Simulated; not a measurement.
**Geometry relaxation of Ta26GeN27 (part 3 of 3)**

Continued. System: Ta26GeN27 (defect cell, 54 atoms in the cell). Method: DFT PBE, scalar-relativistic, plane waves, PAW, spin-polarised; cutoff 420 eV, 3×3×2 k-mesh, Gaussian smearing of 0.05 eV, collinear spins. The structure derives from an entry of the Crystallography Open Database.

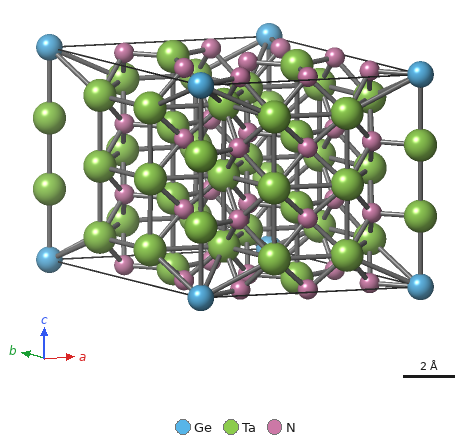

*The geometry at step 12 of the log (ball-and-stick view of the cell of the calculation, seen at an oblique angle).*

Output, continued:
```
--- Relaxed structure (12 steps of the walk, 12 accepted, 0 SCFs on fresh bases) ---
  F+E_penalty+E_count = -272960.72948015 eV   max|allowed force component| = 3.698e-3 eV/Å
  atoms:
    - { symbol: Ge, position: [-0.00017599039819816948, -0.0003638830195281716, -9.440859809999756e-5] }
    - { symbol: Ta, position: [-0.0002018494703753237, -0.0003707573081385364, 0.332577516289543] }
    - { symbol: Ta, position: [-0.00020302388503635137, -0.00037033997825459475, 0.6671902769966556] }
    - { symbol: Ta, position: [0.3331320828255607, 0.666295826989197, -0.0001078083386641014] }
    - { symbol: Ta, position: [0.3331269156619452, 0.6662963221841229, 0.3322768739268212] }
    - { symbol: Ta, position: [0.3331264706783027, 0.6662943583419781, 0.6675089698245077] }
    - { symbol: Ta, position: [0.666453870142947, 0.3329633703164838, -0.00011481034742909232] }
    - { symbol: Ta, position: [0.6664667174284074, 0.3329679437707593, 0.33252799310980735] }
    - { symbol: Ta, position: [0.6664660495786939, 0.33296710156802645, 0.6672404463571698] }
    - { symbol: Ta, position: [0.33491083469358573, 0.3336460923697049, 0.16589979366204577] }
    - { symbol: Ta, position: [0.3330399963505934, 0.33282766080458664, 0.4998896229602624] }
    - { symbol: Ta, position: [0.33490612396611497, 0.33364072777698217, 0.8338786740326187] }
    - { symbol: Ta, position: [0.665794155587144, 0.0007241648164433845, 0.16589992180469276] }
    - { symbol: Ta, position: [0.6666097763366389, -0.00031552311798488386, 0.49988738889079853] }
    - { symbol: Ta, position: [0.6658004823782431, 0.0007249800052338551, 0.8338722045587581] }
    - { symbol: Ta, position: [-0.0013041888934344215, 0.6645290531257193, 0.16589798452542182] }
    - { symbol: Ta, position: [-0.0002527318614891638, 0.6663945976169685, 0.49989081989586054] }
    - { symbol: Ta, position: [-0.0013027576403706886, 0.6645319725914623, 0.8338796434027693] }
    - { symbol: Ta, position: [0.33491888073097764, 1.000736694051775, 0.16590314069837375] }
    - { symbol: Ta, position: [0.3330407529827576, 0.9996774338595465, 0.4998955167576586] }
    - { symbol: Ta, position: [0.3349108686779999, 1.0007362131122601, 0.8338831231994813] }
    - { symbol: Ta, position: [0.6657863853834947, 0.6645348510780442, 0.16590412315992653] }
    - { symbol: Ta, position: [0.6665953915295235, 0.6663863909694823, 0.4998922374050384] }
    - { symbol: Ta, position: [0.6657911371350291, 0.6645375600695624, 0.8338746052882815] }
    - { symbol: Ta, position: [-0.00130219847370594, 0.3336420243731817, 0.1658985599585351] }
    - { symbol: Ta, position: [-0.000249099084866089, 0.33283008408358034, 0.49989399507189297] }
    - { symbol: Ta, position: [-0.0013029429012165472, 0.3336384450861637, 0.8338846982084882] }
    - { symbol: N, position: [0.20149249519871165, 0.7979375637843116, -0.00011133751264641639] }
    - { symbol: N, position: [0.20222584374766694, 0.7971933007347015, 0.33371622023899267] }
    - { symbol: N, position: [0.20222725670138675, 0.7971938558211588, 0.666070797045851] }
    - { symbol: N, position: [0.5348479683442556, 0.46458196926308204, -0.00011224452338551242] }
    - { symbol: N, position: [0.5355001276603303, 0.46392379035640474, 0.33366674976893523] }
    - { symbol: N, position: [0.5355005822107819, 0.46392444596863375, 0.6661135621048873] }
    - { symbol: N, position: [0.8629658431084322, 0.13648628785986333, -0.00010758681800337979] }
    - { symbol: N, position: [0.8690440402695947, 0.13039779872110774, 0.3310690431401674] }
    - { symbol: N, position: [0.8690468170984273, 0.13039660601521513, 0.6687048288344095] }
    - { symbol: N, position: [0.27351665873051295, 0.13648976778712135, -0.00010326392456137389] }
    - { symbol: N, position: [0.26132815201572845, 0.13039511425189654, 0.3310746844288722] }
    - { symbol: N, position: [0.2613233187663231, 0.13039342871067494, 0.6687040866657347] }
    - { symbol: N, position: [0.5964259287523378, 0.7979479050277857, -0.00011347805785083415] }
    - { symbol: N, position: [0.5949255894124136, 0.7972008472338826, 0.3337237808599344] }
    - { symbol: N, position: [0.5949262039863218, 0.7972012878829772, 0.6660605300413688] }
    - { symbol: N, position: [-0.07032043706665025, 0.4645756274643015, -0.00011251116118396179] }
    - { symbol: N, position: [-0.07161426573880933, 0.4639324208388824, 0.3336587532087104] }
    - { symbol: N, position: [-0.07161499241779576, 0.46393263172443644, 0.6661204659772709] }
    - { symbol: N, position: [0.20148938985666193, 0.4030129396794005, -0.00011326384896015335] }
    - { symbol: N, position: [0.20222894368042973, 0.4044958842035582, 0.3337140987866582] }
    - { symbol: N, position: [0.20222842813147088, 0.40449235588357746, 0.6660713656371072] }
    - { symbol: N, position: [0.5348609876828877, 0.06973884226568158, -0.00011282318873243186] }
    - { symbol: N, position: [0.5355081734318755, 0.07104632051213414, 0.33366522684905175] }
    - { symbol: N, position: [0.5355069271291073, 0.07104453671002237, 0.666115127541172] }
    - { symbol: N, position: [0.8629456783911232, 0.7259451127387776, -0.00011043436134073463] }
    - { symbol: N, position: [0.8690297342298917, 0.738109842561146, 0.3310712275548285] }
    - { symbol: N, position: [0.869032484127316, 0.7381131214619061, 0.668705769011496] }
--- Löwdin populations: 54 sites ---
  site symbol       q [e]    m [muB]
     0     Ge     13.7493    -0.0000
     1     Ta     12.3809    -0.0000
     2     Ta     12.3809    -0.0000
     3     Ta     12.3929     0.0000
     4     Ta     12.3811    -0.0000
     5     Ta     12.3811    -0.0000
     6     Ta     12.3889     0.0000
     7     Ta     12.3889    -0.0000
     8     Ta     12.3889    -0.0000
     9     Ta     12.1092    -0.0000
    10     Ta     12.1401    -0.0000
    11     Ta     12.1092     0.0000
    12     Ta     12.1093    -0.0000
    13     Ta     12.1401     0.0000
    14     Ta     12.1093     0.0000
    15     Ta     12.1092    -0.0000
    16     Ta     12.1401    -0.0000
    17     Ta     12.1092    -0.0000
    18     Ta     12.1092    -0.0000
    19     Ta     12.1401     0.0000
    20     Ta     12.1092     0.0000
    21     Ta     12.1093     0.0000
    22     Ta     12.1401    -0.0000
    23     Ta     12.1093     0.0000
    24     Ta     12.1092    -0.0000
    25     Ta     12.1401    -0.0000
    26     Ta     12.1092     0.0000
    27      N      5.6850    -0.0000
    28      N      5.6873    -0.0000
    29      N      5.6872    -0.0000
    30      N      5.6741    -0.0000
    31      N      5.6768    -0.0000
    32      N      5.6768     0.0000
    33      N      5.7163     0.0000
    34      N      5.6858    -0.0000
    35      N      5.6858     0.0000
    36      N      5.7163     0.0000
    37      N      5.6858    -0.0000
    38      N      5.6858    -0.0000
    39      N      5.6850    -0.0000
    40      N      5.6872    -0.0000
    41      N      5.6872    -0.0000
    42      N      5.6741     0.0000
    43      N      5.6768    -0.0000
    44      N      5.6768     0.0000
    45      N      5.6850     0.0000
    46      N      5.6873     0.0000
    47      N      5.6872     0.0000
    48      N      5.6741    -0.0000
    49      N      5.6768    -0.0000
    50      N      5.6768     0.0000
    51      N      5.7163     0.0000
    52      N      5.6858    -0.0000
    53      N      5.6858     0.0000
  spilling = 0.005114 (of n_electrons = 487.000000)
settings of this run that can trade accuracy for cost: output.eigenvalues: false. Do not mix this run's numbers with those of runs without the same settings; the input reference describes each key
```

Trajectory as extended XYZ (Å, eV, eV/Å), 2 of the 12 frames kept, from step=1 to step=12:
```
54
Lattice="7.7865 4.4955 0.0000 -7.7865 4.4955 0.0000 0.0000 0.0000 8.7240" Properties=species:S:1:pos:R:3:forces:R:3 step=1 energy=-272938.03365
Ge   -0.0043    0.0117   -0.0219    0.0162  -0.0319   0.0265
Ta    0.0176    0.0113    2.8941   -0.0369  -0.0485  -0.3462
Ta    0.0276   -0.0318    5.8040   -0.0680   0.1129   0.5340
Ta   -2.5955    4.4955    0.0000    0.0318   0.0900  -0.0134
Ta   -2.5955    4.4955    2.9080    0.0573   0.0152   0.2486
Ta   -2.5955    4.4955    5.8160    0.0413  -0.0758  -0.2566
Ta    2.5955    4.4955    0.0000   -0.1783   0.0281  -0.0011
Ta    2.5955    4.4955    2.9080    0.0074   0.0130   0.2399
Ta    2.5955    4.4955    5.8160    0.0526  -0.0256  -0.2447
Ta    0.0000    2.9970    1.4540    0.2144   0.1052  -0.1586
Ta    0.0000    2.9970    4.3620    0.0088   0.0657   0.0397
Ta    0.0000    2.9970    7.2700    0.1190   0.2867  -0.2257
Ta    5.1910    2.9970    1.4540   -0.3717  -0.4002   0.4252
Ta    5.1910    2.9970    4.3620   -0.0568  -0.0300  -0.0127
Ta    5.1910    2.9970    7.2700   -0.5412  -0.1350  -0.4184
Ta   -5.1910    2.9970    1.4540    0.3072  -0.3751   0.3760
Ta   -5.1910    2.9970    4.3620    0.0939  -0.0552  -0.0350
Ta   -5.1910    2.9970    7.2700    0.1535  -0.2587   0.0384
Ta   -5.1910    5.9940    1.4540    0.1265  -0.0076  -0.2034
Ta   -5.1910    5.9940    4.3620    0.0858   0.0498   0.0074
Ta   -5.1910    5.9940    7.2700    0.3613  -0.2802   0.0790
Ta    0.0000    5.9941    1.4540   -0.3110  -0.0054  -0.2131
Ta    0.0000    5.9941    4.3620   -0.0209  -0.0631  -0.0375
Ta    0.0000    5.9941    7.2700   -0.0859  -0.0155   0.3165
Ta   -2.5955    1.4985    1.4540    0.0022  -0.0689  -0.2666
Ta   -2.5955    1.4985    4.3620   -0.0282   0.0083   0.0186
Ta   -2.5955    1.4985    7.2700   -0.0659  -0.2266   0.2417
N    -5.2042    4.4519    0.0229    1.2514   1.3468  -0.4421
N    -5.1910    4.4955    2.9080   -0.2416   0.0342  -0.1497
N    -5.1910    4.4955    5.8160   -0.2804  -0.0522   0.1301
N     0.0000    4.4955    0.0000   -0.0037   0.0672   0.0180
N     0.0000    4.4955    2.9080    0.0012   0.0109  -0.0893
N     0.0000    4.4955    5.8160    0.0015   0.0512   0.0359
N     5.2389    4.4380    0.0167   -1.3410   2.0018  -0.3159
N     5.1910    4.4955    2.9080    0.2228   0.0679  -0.1440
N     5.1910    4.4955    5.8160    0.2124   0.0328   0.1066
N     1.3070    2.2376   -0.0337    0.3472   1.2425   0.6180
N     1.2977    2.2478    2.9080   -0.1194  -0.1933  -0.1629
N     1.2977    2.2478    5.8160   -0.0338  -0.1540   0.1369
N    -1.3659    6.7454   -0.0173    1.2707  -2.2092   0.3250
N    -1.2977    6.7433    2.9080    0.0542   0.0799  -0.1270
N    -1.2977    6.7433    5.8160    0.1203   0.1247   0.1183
N    -3.8933    2.2478    0.0000    0.3548  -0.3118  -0.0421
N    -3.8933    2.2478    2.9080    0.0711  -0.0298  -0.0232
N    -3.8933    2.2478    5.8160    0.0440  -0.0117   0.0681
N    -1.2705    2.2468   -0.0155   -1.2860   0.6839   0.2828
N    -1.2977    2.2478    2.9080    0.1036  -0.1472  -0.1795
N    -1.2977    2.2478    5.8160    0.0168  -0.0915   0.1486
N     3.8933    2.2478    0.0000   -0.3310  -0.1603   0.0011
N     3.8933    2.2478    2.9080   -0.0629  -0.0172  -0.0101
N     3.8933    2.2478    5.8160   -0.0572  -0.0051  -0.0102
N     1.3235    6.7245    0.0229   -0.0133  -1.3278  -0.4347
N     1.2977    6.7433    2.9080   -0.0886   0.0927  -0.1582
N     1.2977    6.7433    5.8160   -0.1275   0.2031   0.1414
54
Lattice="7.7865 4.4955 0.0000 -7.7865 4.4955 0.0000 0.0000 0.0000 8.7240" Properties=species:S:1:pos:R:3:forces:R:3 step=12 energy=-272960.72948
Ge    0.0015   -0.0024   -0.0008   -0.0010  -0.0006  -0.0006
Ta    0.0013   -0.0026    2.9014   -0.0002   0.0008  -0.0023
Ta    0.0013   -0.0026    5.8206    0.0002   0.0008   0.0037
Ta   -2.5942    4.4930   -0.0009   -0.0001   0.0008  -0.0004
Ta   -2.5942    4.4929    2.8988    0.0000  -0.0001  -0.0016
Ta   -2.5942    4.4929    5.8233   -0.0001   0.0000   0.0013
Ta    2.5967    4.4929   -0.0010    0.0008   0.0009   0.0003
Ta    2.5968    4.4930    2.9010   -0.0003  -0.0003  -0.0015
Ta    2.5968    4.4930    5.8210   -0.0003  -0.0004   0.0028
Ta    0.0098    3.0055    1.4473   -0.0007   0.0001   0.0002
Ta    0.0017    2.9934    4.3610   -0.0002  -0.0011   0.0001
Ta    0.0099    3.0055    7.2748   -0.0006   0.0009   0.0004
Ta    5.1786    2.9964    1.4473   -0.0011   0.0001  -0.0006
Ta    5.1930    2.9954    4.3610    0.0000  -0.0006   0.0003
Ta    5.1786    2.9964    7.2747   -0.0021  -0.0004   0.0019
Ta   -5.1845    2.9816    1.4473    0.0014   0.0005  -0.0005
Ta   -5.1908    2.9947    4.3610    0.0006   0.0001  -0.0002
Ta   -5.1845    2.9816    7.2748    0.0016   0.0000   0.0009
Ta   -5.1844    6.0045    1.4473    0.0011  -0.0016  -0.0004
Ta   -5.1908    5.9913    4.3611    0.0000  -0.0003  -0.0011
Ta   -5.1844    6.0045    7.2748    0.0021  -0.0006  -0.0003
Ta    0.0097    5.9805    1.4473    0.0004  -0.0013  -0.0013
Ta    0.0016    5.9925    4.3611   -0.0004   0.0010  -0.0006
Ta    0.0098    5.9805    7.2747    0.0002  -0.0019   0.0013
Ta   -2.6080    1.4940    1.4473   -0.0002   0.0015  -0.0003
Ta   -2.5935    1.4951    4.3611    0.0003   0.0004  -0.0011
Ta   -2.6080    1.4940    7.2748   -0.0007   0.0016  -0.0004
N    -4.6442    4.4930   -0.0010   -0.0024   0.0002   0.0004
N    -4.6327    4.4929    2.9113   -0.0015   0.0010  -0.0001
N    -4.6327    4.4929    5.8108   -0.0015   0.0007  -0.0004
N     0.5471    4.4930   -0.0010   -0.0009   0.0010  -0.0001
N     0.5573    4.4929    2.9109    0.0000   0.0008  -0.0004
N     0.5573    4.4930    5.8112    0.0001   0.0005   0.0002
N     5.6567    4.4931   -0.0009    0.0011  -0.0016  -0.0002
N     5.7515    4.4930    2.8882    0.0012  -0.0005   0.0006
N     5.7515    4.4930    5.8338    0.0006  -0.0006  -0.0002
N     1.0670    1.8432   -0.0009   -0.0008  -0.0014  -0.0006
N     1.0195    1.7610    2.8883   -0.0009  -0.0015   0.0000
N     1.0195    1.7610    5.8338   -0.0007  -0.0012   0.0002
N    -1.5692    6.2685   -0.0010    0.0000   0.0000   0.0003
N    -1.5750    6.2584    2.9114    0.0011   0.0010  -0.0005
N    -1.5750    6.2584    5.8107    0.0011   0.0009  -0.0002
N    -4.1650    1.7724   -0.0010    0.0002   0.0013   0.0001
N    -4.1700    1.7637    2.9108    0.0005  -0.0003   0.0006
N    -4.1700    1.7637    5.8112    0.0006  -0.0004  -0.0004
N    -1.5692    2.7176   -0.0010    0.0005  -0.0013   0.0006
N    -1.5750    2.7276    2.9113    0.0003  -0.0007   0.0003
N    -1.5749    2.7275    5.8108    0.0000  -0.0005  -0.0007
N     3.6217    2.7180   -0.0010    0.0005  -0.0009  -0.0001
N     3.6165    2.7268    2.9109    0.0002   0.0001   0.0001
N     3.6165    2.7268    5.8112    0.0001   0.0003   0.0000
N     1.0668    7.1429   -0.0010    0.0003   0.0011   0.0002
N     1.0194    7.2250    2.8883   -0.0002   0.0012   0.0005
N     1.0194    7.2250    5.8338   -0.0002   0.0009  -0.0003
```

Time and hardware: the run behind this (54 atoms in its input) took 9.1 min (wall time) on 8 threads of Intel Xeon Platinum 8488C (Sapphire Rapids), with a peak memory of 7.3 GiB. Command: `dft run input.yaml --threads 8 --pin off --max-ram 16384MiB --backend cpu --events-out ev --progress --plain --runs-dir out`. The host was shared with other jobs. The program was a development build.
